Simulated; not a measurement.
**Geometry relaxation of TaN (part 2 of 2)**

Continued. System: TaN (6 atoms in the cell). Method: DFT PBE+D3(BJ), scalar-relativistic, plane waves, PAW, no spin polarisation; cutoff 420 eV, 12×12×12 k-mesh, Gaussian smearing of 0.1 eV. The structure derives from an entry of the Crystallography Open Database.

Geometry of the input (Å; fractional positions):
```
5.1960  0.0000  0.0000
-2.5980  4.4999  0.0000
0.0000  0.0000  2.9110
Ta 0.3333  0.6667  0.5000
Ta 0.6667  0.3333  0.5000
Ta 0.0000  0.0000  0.0000
N  0.3928  0.0000  0.0000
N  0.6071  0.6071  0.0000
N  0.0000  0.3928  0.0000
```

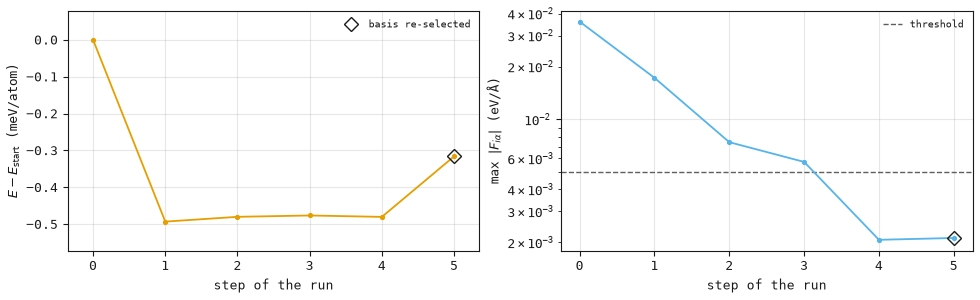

*Progress of the relaxation, step by step (the first geometry is step 0 here and step 1 in the log).*

After 4 geometry steps the energy has fallen by 0.5 meV per atom. The largest force component goes from 0.036 to 0.0021 eV/Å. Pressure: −1.60 GPa at the start and −0.02 GPa at the end. The atoms keep their places relative to the cell (all moves are under 0.005 Å). Cell: a = b 5.196 → 5.188 Å (−0.2 %), c 2.911 → 2.905 Å (−0.2 %). Volume −0.5 %. Distances before and after: Ta1–Ta1 2.911 → 2.905 Å, Ta1–Ta2 3.000 → 2.995 Å, Ta1–N4 2.163 → 2.158 Å. The space group stays P-62m (No. 189). A last SCF at the same geometry on a re-selected plane-wave basis shifts the energy by +0.2 meV per atom. (Atoms are counted from 1 in the order of the input.)

```
basis re-selected at this cell: Δ(F+E_penalty+E_count) = +9.851e-4 eV, ΔP = -0.022 GPa vs the last step (what re-selecting the basis moved, of the pressure what is left beyond the Pulay correction that the steps carried, after the strain that the cell walked since its last selection, with what the two solves' SCF thresholds leave and, on support functions, any second-order correction that the steps lacked; it is no measure of the basis error at this ecutwfc). This SCF's stress stands 2.66e-2 GPa from its target on what of the cell is left free (relax.cell.stress_tol is 5.00e-2 GPa) and its largest allowed force component is 2.12e-3 eV/Å (relax.f_tol is 5.00e-3 eV/Å): within both
SCF converged after 4 iterations
Free energy (F): -30958.407843 eV
Harris-Foulkes:  -30958.407843 eV  (|F-HF|=7.28e-12)
Internal energy: -30958.405587 eV  (E = F + TS)
E sigma→0 (E₀):  -30958.406715 eV
Entropy (-TS):   -0.002255 eV (-0.376 meV/atom)
Fermi energy:    19.921351 eV
--- Per-component energies (eV) ---
  E_band       = -212.390843
  E_kinetic    = 1500.023509
  E_local      = -2020.958491  (includes V_loc(G=0)·N_el)
  E_nonlocal   = 180.510147
  E_hartree    = 686.778042
  E_xc         = -839.637578
  E_vxc        = -846.799217  (∫ρ·V_xc dr)
  E_paw        = -25573.340820  (= ΣΔE_a)
  E_vpaw       = -398.723646  (= ΣTr[D̂ρ^β])
  E_aug_tail   = 0.000870  (compensation charges beyond the density's cutoff)
  E_ewald      = -4889.116241
  E_disp       = -2.665026  (pairwise vdW)
  E_smearing   = -0.002255  (= −TS)
  E_closure    = -0.000000  (closes the sum)
  Σ components = -30958.407843   (vs F -30958.407843, Δ=0.00e0)
--- Forces (eV/Å), atoms counted from 1 ---
  atom   1  Ta     0.00000000    -0.00000000     0.00000000
  atom   2  Ta    -0.00000000     0.00000000     0.00000000
  atom   3  Ta    -0.00000000     0.00000000     0.00000000
  atom   4  N     -0.00211911     0.00000000     0.00000000
  atom   5  N      0.00105956     0.00183520     0.00000000
  atom   6  N      0.00105956    -0.00183520     0.00000000
  max |Σ_I F_I| component: 1.94e-16 eV/Å
--- Stress (GPa, compression-positive) ---
       -0.022885      -0.000000       0.000000
       -0.000000      -0.022885       0.000000
        0.000000       0.000000      -0.026585
  P = ⅓ Tr σ = -0.0241 GPa (-0.241 kbar)
--- Band table (eV; the first three rows and the last of 133) ---
  k-point 0: bands = ["-49.5143", "-49.4683", "-48.8752", "-16.3451", "-16.3451", "-15.9872", "-15.9872", "-15.8058", "-15.6951", "-15.5476", "-15.5476", "-14.9133", "1.4553", "4.1775", "4.1775", "10.4279", "13.2475", "13.2475", "13.3472", "14.0577", "14.0577", "14.8102", "14.8102", "15.5696", "16.4876", "17.9268", "18.9176", "18.9176", "20.4573", "20.4573", "21.6961", "21.7770", "21.7770"]
  k-point 1: bands = ["-49.5112", "-49.4653", "-48.8725", "-16.3351", "-16.3351", "-15.9766", "-15.9766", "-15.8681", "-15.7506", "-15.5469", "-15.5469", "-14.9610", "1.5886", "4.1396", "4.1396", "10.6620", "13.1240", "13.1240", "13.4656", "13.9901", "13.9901", "14.7866", "14.7866", "15.1629", "16.7471", "18.2733", "18.5891", "18.5891", "20.8682", "20.8682", "21.8097", "21.8318", "21.8318"]
  k-point 2: bands = ["-49.5027", "-49.4571", "-48.8652", "-16.3075", "-16.3075", "-16.0350", "-15.9469", "-15.9469", "-15.8996", "-15.5455", "-15.5455", "-15.0896", "1.9614", "4.0332", "4.0332", "11.3205", "12.7798", "12.7798", "13.5546", "13.9218", "13.9218", "14.5174", "14.6171", "14.6171", "17.4912", "18.1842", "18.1842", "19.0848", "21.3082", "21.3082", "21.8243", "21.8243", "22.1440"]
  k-point 132: bands = ["-49.4458", "-49.4458", "-48.8352", "-16.5920", "-16.5920", "-16.2585", "-16.0016", "-16.0016", "-15.7600", "-15.5664", "-15.5405", "-15.5405", "3.2352", "3.9254", "3.9254", "11.6770", "11.6770", "12.5069", "12.5069", "12.8560", "13.0070", "13.2398", "15.8008", "15.8008", "17.2783", "17.2783", "18.1222", "22.3678", "22.3678", "22.4284", "22.4952", "22.4952", "23.6199"]
--- Relaxed structure (5 steps of the walk, 5 accepted, 1 SCFs on fresh bases) ---
  F+E_penalty+E_count = -30958.40784261 eV   max|allowed force component| = 2.119e-3 eV/Å   (the final SCF, on the basis selected at the relaxed cell)
  cell:  # Å, volume = 67.7171 Å³
    - [5.187983337290339, -2.882308386276859e-11, 0.0]
    - [-2.593991668620208, 4.492925364518217, 0.0]
    - [0.0, 0.0, 2.905161835674897]
  atoms:
    - { symbol: Ta, position: [0.33333333333333337, 0.6666666666666666, 0.5] }
    - { symbol: Ta, position: [0.6666666666666667, 0.33333333333333337, 0.5] }
    - { symbol: Ta, position: [4.8262141125367586e-21, -1.556076281658185e-20, 0.0] }
    - { symbol: N, position: [0.39340713399194915, -5.0919745706252667e-20, 0.0] }
    - { symbol: N, position: [0.6065928660080511, 0.606592866008051, 0.0] }
    - { symbol: N, position: [2.7755575615628914e-17, 0.39340713399194904, 0.0] }
```

Trajectory as extended XYZ (Å, eV, eV/Å), 6 frames, from step=1 to step=6:
```
6
Lattice="5.1960 0.0000 0.0000 -2.5980 4.4999 0.0000 0.0000 0.0000 2.9110" Properties=species:S:1:pos:R:3:forces:R:3 step=1 energy=-30958.40595 pressure_GPa=-1.60
Ta    0.0000    2.9999    1.4555    0.0000   0.0000   0.0000
Ta    2.5980    1.5000    1.4555    0.0000   0.0000   0.0000
Ta    0.0000    0.0000    0.0000    0.0000   0.0000   0.0000
N     2.0412    0.0000    0.0000    0.0360   0.0000   0.0000
N     1.5774    2.7321    0.0000   -0.0180  -0.0312   0.0000
N    -1.0206    1.7678    0.0000   -0.0180   0.0312   0.0000
6
Lattice="5.1846 0.0000 0.0000 -2.5923 4.4900 0.0000 0.0000 0.0000 2.9030" Properties=species:S:1:pos:R:3:forces:R:3 step=2 energy=-30958.40891 pressure_GPa=0.69
Ta    0.0000    2.9933    1.4515    0.0000   0.0000   0.0000
Ta    2.5923    1.4967    1.4515    0.0000   0.0000   0.0000
Ta    0.0000    0.0000    0.0000    0.0000   0.0000   0.0000
N     2.0391    0.0000    0.0000    0.0173   0.0000   0.0000
N     1.5728    2.7241    0.0000   -0.0086  -0.0149   0.0000
N    -1.0195    1.7659    0.0000   -0.0086   0.0149   0.0000
6
Lattice="5.1875 0.0000 0.0000 -2.5937 4.4925 0.0000 0.0000 0.0000 2.9056" Properties=species:S:1:pos:R:3:forces:R:3 step=3 energy=-30958.40883 pressure_GPa=0.02
Ta    0.0000    2.9950    1.4528    0.0000   0.0000   0.0000
Ta    2.5937    1.4975    1.4528    0.0000   0.0000   0.0000
Ta    0.0000    0.0000    0.0000    0.0000   0.0000   0.0000
N     2.0404    0.0000    0.0000    0.0074   0.0000   0.0000
N     1.5735    2.7255    0.0000   -0.0037  -0.0064   0.0000
N    -1.0202    1.7670    0.0000   -0.0037   0.0064   0.0000
6
Lattice="5.1886 0.0000 0.0000 -2.5943 4.4934 0.0000 0.0000 0.0000 2.9048" Properties=species:S:1:pos:R:3:forces:R:3 step=4 energy=-30958.40880 pressure_GPa=-0.01
Ta    0.0000    2.9956    1.4524    0.0000   0.0000   0.0000
Ta    2.5943    1.4978    1.4524    0.0000   0.0000   0.0000
Ta    0.0000    0.0000    0.0000    0.0000   0.0000   0.0000
N     2.0407    0.0000    0.0000    0.0057   0.0000   0.0000
N     1.5739    2.7261    0.0000   -0.0029  -0.0050   0.0000
N    -1.0204    1.7673    0.0000   -0.0029   0.0050   0.0000
6
Lattice="5.1880 0.0000 0.0000 -2.5940 4.4929 0.0000 0.0000 0.0000 2.9052" Properties=species:S:1:pos:R:3:forces:R:3 step=5 energy=-30958.40883 pressure_GPa=-0.00
Ta    0.0000    2.9953    1.4526    0.0000   0.0000   0.0000
Ta    2.5940    1.4976    1.4526    0.0000   0.0000   0.0000
Ta    0.0000    0.0000    0.0000    0.0000   0.0000   0.0000
N     2.0410    0.0000    0.0000   -0.0021   0.0000   0.0000
N     1.5735    2.7254    0.0000    0.0010   0.0018   0.0000
N    -1.0205    1.7675    0.0000    0.0010  -0.0018   0.0000
6
Lattice="5.1880 0.0000 0.0000 -2.5940 4.4929 0.0000 0.0000 0.0000 2.9052" Properties=species:S:1:pos:R:3:forces:R:3 step=6 energy=-30958.40784 pressure_GPa=-0.02
Ta    0.0000    2.9953    1.4526    0.0000   0.0000   0.0000
Ta    2.5940    1.4976    1.4526    0.0000   0.0000   0.0000
Ta    0.0000    0.0000    0.0000    0.0000   0.0000   0.0000
N     2.0410    0.0000    0.0000   -0.0021   0.0000   0.0000
N     1.5735    2.7254    0.0000    0.0011   0.0018   0.0000
N    -1.0205    1.7675    0.0000    0.0011  -0.0018   0.0000
```

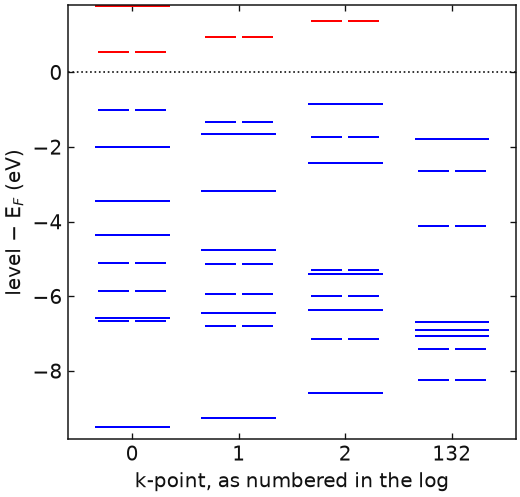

*Kohn–Sham levels near the Fermi level (dotted) at the few k-points that the log prints; levels within 0.02 eV of each other stand side by side.*

The system is metallic on the full mesh.

Timing: a run of the PBE+D3(BJ) cell relaxation behind this (6 atoms in its input) took 40 s of wall time on 4 threads of Arm Neoverse V2, with a peak memory of 0.53 GiB. Command: `dft run input.yaml --threads 4 --pin off --max-ram 10240MiB --backend cpu --events-out ev --progress --plain --runs-dir out`. The host was shared, and the program was a development build.
